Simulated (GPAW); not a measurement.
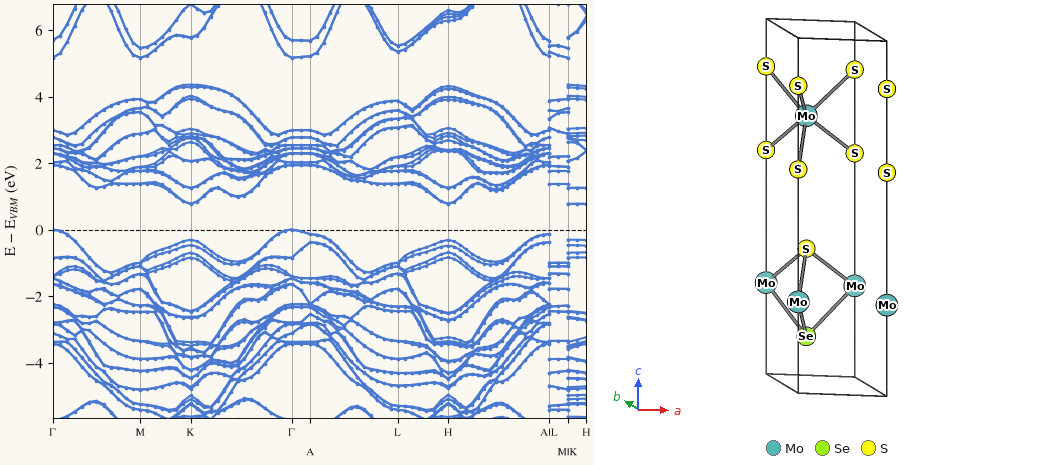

Band structure, beside the structure. Energies are counted from the top of the valence band.

Calculation on Mo2SeS3, space group P3m1 (No. 156), 6 atoms in the cell; a = 3.217 Å, c = 13.092 Å (hexagonal axes).

Level of theory: PBEsol, PAW data sets generated in the run's folder for this functional, spin-orbit coupling, no magnetisation, 10×10×2 k mesh, 600 eV cutoff; code GPAW.

**Is there a gap? Give its size, its kind and where the band edges lie.**

The bands leave a gap. The gap along this path is 0.77 eV and indirect, from the valence-band top at Γ to the conduction-band bottom at K; the smallest direct gap is 1.08 eV, at K.

**What are the direct gaps at L, H and Γ?**

The direct gaps are 2.38 eV at L, 1.09 eV at H and 1.94 eV at Γ.

**How much do the top valence band and the lowest conduction band disperse along the path?**

The top valence band spans 1.3 eV and the lowest conduction band 1.2 eV.

Spin-orbit coupling was added after a scalar SCF, so levels and gaps hold it while energy, forces, pressure and moments don't. This program's spin-orbit splittings come out too wide for heavy elements. LDA, GGA and most meta-GGA functionals understate gaps. The cell is at −3 GPa in this functional. The cell comes from a database of computed structures, and whether it is the stable form of this composition wasn't checked.

Cost: the PBEsol band structure behind this (6 atoms in its input) took 5 min of wall time on one thread of Arm Neoverse V2. The host was shared with other jobs.
